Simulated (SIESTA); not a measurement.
## A series of single points on WP2

System: WP2 (6 atoms in the cell).
Method: Kohn-Sham DFT of a periodic cell, PBEsol, PseudoDojo 0.4 standard, converted to PSML, no spin polarisation (SIESTA 5.4.2).

The 7 runs differ only in the geometry, by an even scaling of the cell at fixed fractional positions. The structure derives from an entry of the Crystallography Open Database.

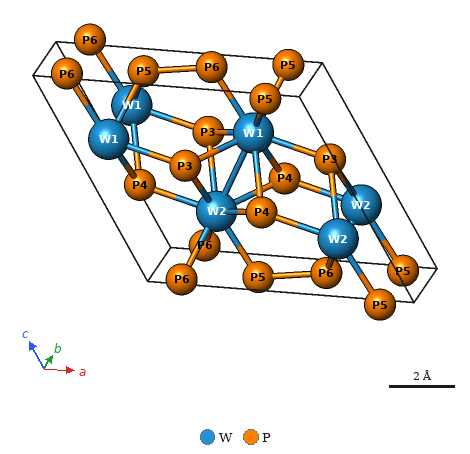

Figure 1. The structure of run 4 (ball-and-stick view of the cell 2 times as large as that of the calculation, set on its symmetry axes, seen at an oblique angle; atoms are numbered from 1 in the order of the input). An atom can appear more than once, as a periodic image.

**Input of run 4**
```
SystemName                      P2W
SystemLabel                     P2W
NumberOfSpecies                 2
NumberOfAtoms                   6
%block ChemicalSpeciesLabel
  1  74 W
  2  15 P
%endblock ChemicalSpeciesLabel

LatticeConstant                 1.0 Ang
%block LatticeVectors
     4.2500000000    -1.5840000000     0.0000000000
     4.2500000000     1.5840000000     0.0000000000
    -3.6613405039     0.0000000000     6.5065921737
%endblock LatticeVectors
AtomicCoordinatesFormat         Fractional
%block AtomicCoordinatesAndAtomicSpecies
     0.1582000000     0.1582000000     0.7065000000  1  W
     0.8418000000     0.8418000000     0.2935000000  1  W
     0.4012000000     0.4012000000     0.6032000000  2  P
     0.5988000000     0.5988000000     0.3968000000  2  P
     0.8620000000     0.8620000000     0.9759000000  2  P
     0.1380000000     0.1380000000     0.0241000000  2  P
%endblock AtomicCoordinatesAndAtomicSpecies

%block kgrid.MonkhorstPack
    9   0   0  0.0
    0   9   0  0.0
    0   0   4  0.0
%endblock kgrid.MonkhorstPack
XC.Functional                   GGA
XC.Authors                      PBEsol
PAO.BasisSize                   DZP
PAO.EnergyShift                 0.003 Ry
Mesh.Cutoff                     800 Ry
OccupationFunction              FD
ElectronicTemperature           0.05 eV
MaxSCFIterations                120
SCF.MustConverge                false
SCF.Mixer.Method                Pulay
SCF.Mixer.Weight                0.25
SCF.Mixer.History               8
SCF.DM.Tolerance                5.0e-05
SCF.H.Tolerance                 1.0e-03 eV
WriteForces                     true
Charge.Mulliken                 end
Charge.Hirshfeld                end
Charge.Voronoi                  end
SaveRho                         true
SaveElectrostaticPotential      true
%block PAO.Basis
  W 5
  n=5 0 2
    3.045 0.000
  n=6 0 2
    7.595 0.000
  n=5 1 2
    3.655 0.000
  n=6 1 1
    7.595
  n=5 2 2
    6.615 0.000
%endblock PAO.Basis
```

Command:
```bash
siesta P2W.fdf > P2W.out 2>&1
```

Lattice vectors (Å) and fractional positions of run 4:
```
   4.250000   -1.584000    0.000000
   4.250000    1.584000    0.000000
  -3.661341    0.000000    6.506592
W   0.158200  0.158200  0.706500
W   0.841800  0.841800  0.293500
P   0.401200  0.401200  0.603200
P   0.598800  0.598800  0.396800
P   0.862000  0.862000  0.975900
P   0.138000  0.138000  0.024100
```

Run 3 has the same physical settings and fractional positions; its lattice vectors (Å) are:
```
   4.221476   -1.573369    0.000000
   4.221476    1.573369    0.000000
  -3.636767    0.000000    6.462922
```

**Results, with one run withheld**

| run | volume per atom (Å³) | free energy per atom, from the lowest run given (meV) | pressure (GPa) |
| --- | --- | --- | --- |
| 1 | 13.725 | 40.02 | 15.33 |
| 2 | 14.017 | 17.30 | 9.72 |
| 3 | 14.309 | ? | ? |
| 4 | 14.601 | 0.00 | 0.14 |
| 5 | 14.893 | 3.53 | −3.93 |
| 6 | 15.185 | 14.09 | −7.58 |
| 7 | 15.477 | 30.96 | −10.84 |

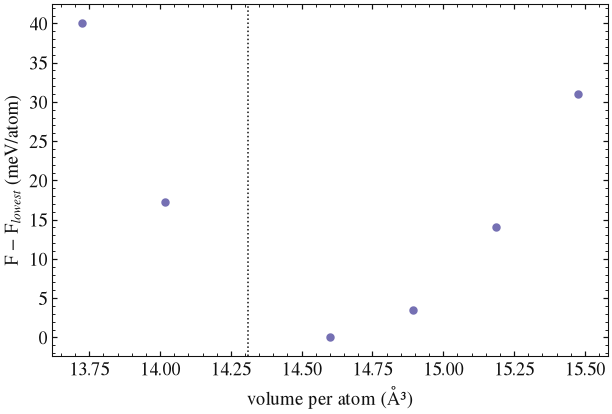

Figure 2. Free energy per atom of the runs given; the dotted line marks run 3.

Estimate the energy of run 3 from the others.

A cubic polynomial in V^(−2/3) (the Birch–Murnaghan form), fitted to the 6 runs given, misses them by under 0.01 meV per atom. With x = V^(−2/3) − 0.16719 Å⁻², it reads F = 0.010659 − 215 x + 7.8326e+05 x² + 8.97e+05 x³ (meV per atom). At run 3 it gives 4.29 meV per atom, and the run itself gives 4.29. The slope of the fit gives a pressure −dF/dV of 4.66 GPa there, and the run prints 4.66 GPa. The fit has its minimum at 14.610 Å³ per atom, where V d²F/dV² gives 214 GPa. Cell shape and fractional positions are held, so this is the stiffness under even scaling; the relaxed bulk modulus wasn't computed.

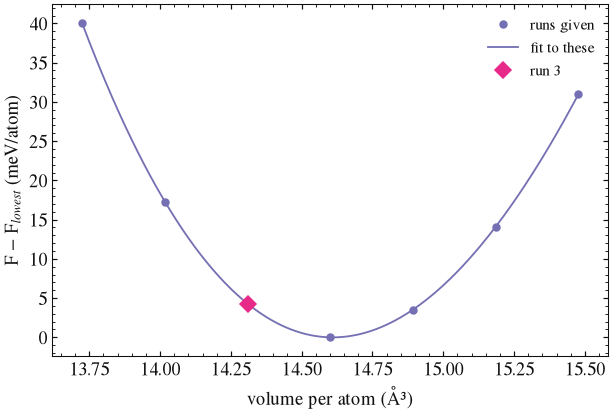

Figure 3. The fit and the withheld run.

**Some lines of the output (run 3)**
```
[...]
outcell: Cell volume (Ang**3)        :     85.8527
stepf: Fermi-Dirac step function
siesta: Etot    =     -4877.493068
siesta: FreeEng =     -4877.512122
        iscf     Eharris(eV)        E_KS(eV)     FreeEng(eV)     dDmax    Ef(eV) dHmax(eV)
siesta: E_KS(eV) =            -4881.5599
siesta: E_KS - E_eggbox =     -4881.5599
siesta: Etot    =     -4881.559868
siesta: FreeEng =     -4881.573243
siesta:         Fermi =      -4.490885
siesta: Cell volume =         85.852662 Ang**3
    Orbital volume contribution        =           5.424796 eV
```

Notes: Points of doubt noted for this run: mulliken charges of long orbitals. Spin–orbit coupling is left out, which matters for W. With a small basis of atomic orbitals these values can differ much from converged plane-wave results.

Cost: 7 timed runs behind this (PBEsol single point; inputs of 6 atoms) took 2.7 to 3.3 min of wall time each (median 3 min), on one thread of Arm Neoverse V2. The hosts were shared with other jobs, which can slow a run.
